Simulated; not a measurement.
Input of the run:

```
crystal:
  lattice:
    - [2.52279112, 1.45653767, 4.70193745]
    - [-2.52279112, 1.45653767, 4.70193745]
    - [0.0, -2.91306542, 4.70193745]
  atoms:
    - { symbol: F, position: [0.239, 0.649, 0.872] }
    - { symbol: F, position: [0.872, 0.239, 0.649] }
    - { symbol: F, position: [0.649, 0.872, 0.239] }
    - { symbol: F, position: [0.761, 0.351, 0.128] }
    - { symbol: F, position: [0.128, 0.761, 0.351] }
    - { symbol: F, position: [0.351, 0.128, 0.761] }
    - { symbol: Pt, position: [0.0, 0.0, 0.0] }
    - { symbol: Mn, position: [0.5, 0.5, 0.5], spin: 0.07 }
kpoints:
  mp_grid: { grid: [4, 4, 4], shift: [0, 0, 0] }
magnetization:
  spin_polarized: true
scf:
  occupations: { method: fermi_dirac }
  lower_state_search: "off"
  max_iter: 200
hamiltonian:
  pseudopotentials: { kind: paw }
  xc: r2scan
  hubbard:
    projectors: all-electron-ortho-atomic
    sites: [{ species: Mn, l: d, u_eff: 1.98 }]
basis:
  ecutwfc: 500
  fft_grid_basis: typed
output:
  forces: true
  stress: true
  eigenvalues: true
  bader: true
  populations: true
  elf: true
  write_potential: true
  volumetric_format: npy
  dos:
    e_range: [-12, 8]
    de: 0.05
    projected: { site_lists: { F: [F], Mn: [Mn], Pt: [Pt] } }
checkpoint:
  read: saved_state
```

What Bader charges does it give?

The Bader charges are Pt +2.13 e, Mn +1.70 e and F −0.64 e. Summed over the cell, Pt gives up most (2.1 e) and F takes most (3.8 e). F has the largest basins, 13.8 Å³ on average, and Mn the smallest, 9.3 Å³.

This magnetic state lies 289 meV an atom above the lowest one found. The atoms aren't at rest in this cell (largest force 1.9 eV/Å), so the relaxed material can differ. The cell is at 12 GPa in this functional. Spin-orbit coupling is left out, which matters for Pt.

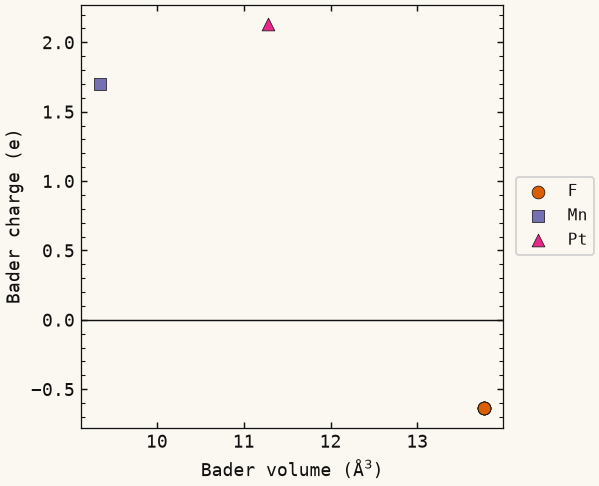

Bader charges of the atoms (positive: electrons lost), against the volumes of their basins.

Figure made from data computed with an electronic-structure code.

Time and hardware: the run behind this (8 atoms in its input) took 2.6 min of wall time on one thread (processor not recorded). The program was a development build.
